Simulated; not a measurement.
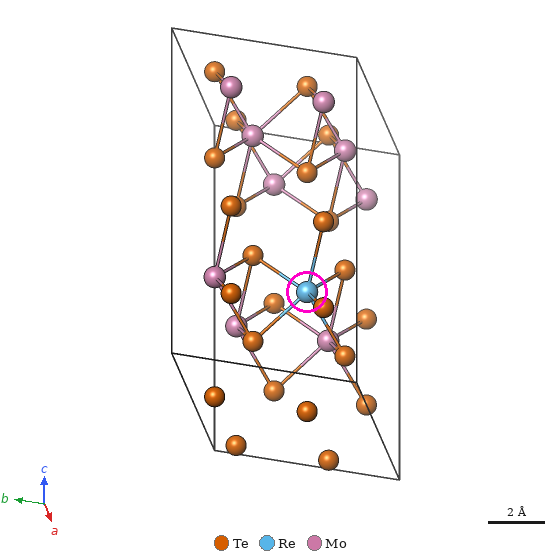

Shown here is a ball-and-stick view of the crystal, taken from a general direction. The lines enclose the supercell; boundary atoms appear with their images. The host is Te2Mo, in a cell of 24 sites, and the cell carries a charge of +1. A ring marks the defect's site.

> Identify the point defect.

Rhenium on a molybdenum site (a substitutional impurity). It is bonded to six Te in a trigonal prismatic arrangement at about 2.7 Å.

Method used: DFT PBE+D3(BJ), scalar-relativistic, plane waves, PAW. It ran with an energy cutoff of 420 eV, 3×3×2 k-mesh, Gaussian smearing of 0.01 eV, collinear spins.

> Does the defective cell carry a moment?

No net moment.

The atoms were relaxed in the host's cell with DFT PBE+D3(BJ), scalar-relativistic, plane waves, PAW.

Time and hardware: the PBE+D3(BJ) relaxation behind this (24 atoms in its input) took 4 min on 4 threads of Intel Xeon 6975P-C (Granite Rapids), with a peak memory of 3.6 GiB. The machine was shared, so the time is rough. The program was a development build.
